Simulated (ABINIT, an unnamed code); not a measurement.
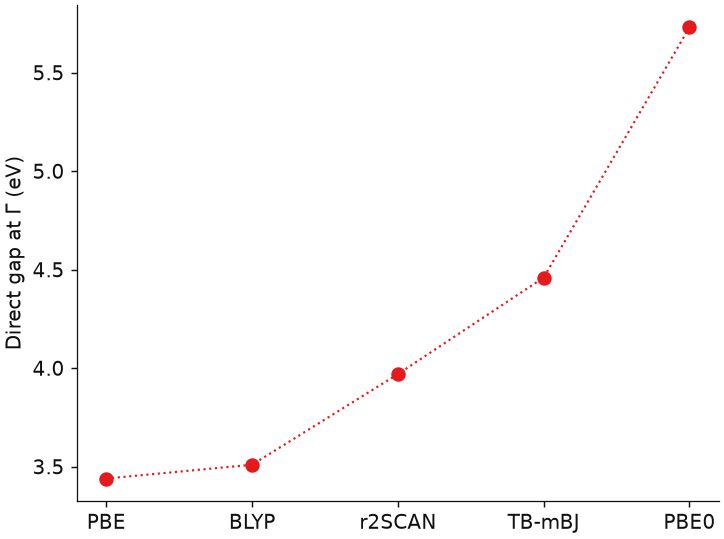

Direct gap at Γ, by several methods on one cell of cubic perovskite-type BaZrO₃, space group Pm-3m, 5 atoms in the cell; cubic a = 4.191 Å. All runs are without spin-orbit coupling and carry no moments. The cell is at 4 GPa in PBE. The smallest gap is indirect or lies off these points.

| method | program | Γ (eV) |
| --- | --- | --- |
| PBE | unnamed code | 3.44 |
| BLYP | ABINIT | 3.51 |
| r2SCAN | unnamed code | 3.97 |
| TB-mBJ | ABINIT | 4.46 |
| PBE0 | unnamed code | 5.73 |

Estimate the HSE06 values. It was run as: HSE06, unnamed-code PAW, 4×4×4 k mesh, 420 eV cutoff, Fermi-Dirac smearing of 0.05 eV (unnamed code).

HSE06 screens off the long-range part of PBE0's exact exchange, so it lies between PBE and PBE0, here 0.75 eV under PBE0 at Γ. HSE06 gives 4.98 eV at Γ, which is +1.54 eV from PBE at Γ.

How do the methods rank at Γ?

From low to high: PBE 3.44, BLYP 3.51, r2SCAN 3.97, TB-mBJ 4.46, HSE06 4.98, PBE0 5.73 eV. Too close to rank are PBE against BLYP (different programs, potentials and cutoffs).

Settings. PBE: unnamed-code PAW, 6×6×6 k mesh, 420 eV cutoff, Fermi-Dirac smearing of 0.05 eV (unnamed code). BLYP: JTH PAW PBE v2.0, 6×6×6 k mesh, 626 eV cutoff, Fermi-Dirac smearing of 0.05 eV (ABINIT 10.8.3 (patched build)). r2SCAN: unnamed-code PAW, 6×6×6 k mesh, 500 eV cutoff, Fermi-Dirac smearing of 0.05 eV (unnamed code). TB-mBJ: JTH PAW LDA v2.0, 5×5×5 k mesh, 762 eV cutoff, Fermi-Dirac smearing of 0.05 eV (ABINIT 10.8.3 (patched build)). PBE0: unnamed-code PAW, 4×4×4 k mesh, 420 eV cutoff, Fermi-Dirac smearing of 0.05 eV (unnamed code).

These are six of the 18 methods that were run on this cell. The runs come from different programs and meshes, which adds differences of its own. BLYP, r2SCAN, TB-mBJ, HSE06 and PBE0: the PAW data sets were made with another functional. LDA, GGA and most meta-GGA functionals understate gaps. TB-mBJ: the constant c of TB-mBJ comes from the pseudo density here, which moves gaps by up to 0.3 eV between sets of potentials. PBE0: the k mesh is thin for exact exchange. Over all k points computed the smallest gap is 3.24 eV in PBE (mesh alone), 3.29 eV in BLYP (mesh alone), 3.76 eV in r2SCAN (mesh alone), 4.15 eV in TB-mBJ, 4.71 eV in HSE06 (mesh alone) and 5.47 eV in PBE0 (mesh alone).

Wall time of the runs with 5 atoms in the input: PBE single point in the unnamed code, 2 s on 2 threads; r2SCAN band structure in the unnamed code, 2.9 s on 2 threads; HSE06 band structure in the unnamed code, 39 s on one NVIDIA H100 GPU, with 2 threads; PBE0 band structure in the unnamed code, 40 s on one NVIDIA H100 GPU, with 2 threads. They ran on 2 threads of various processors, plus one NVIDIA H100 GPU for 2 of the runs. The times give a sense of scale, and aren't a controlled comparison. The hosts were shared, and the unnamed code was a development build.
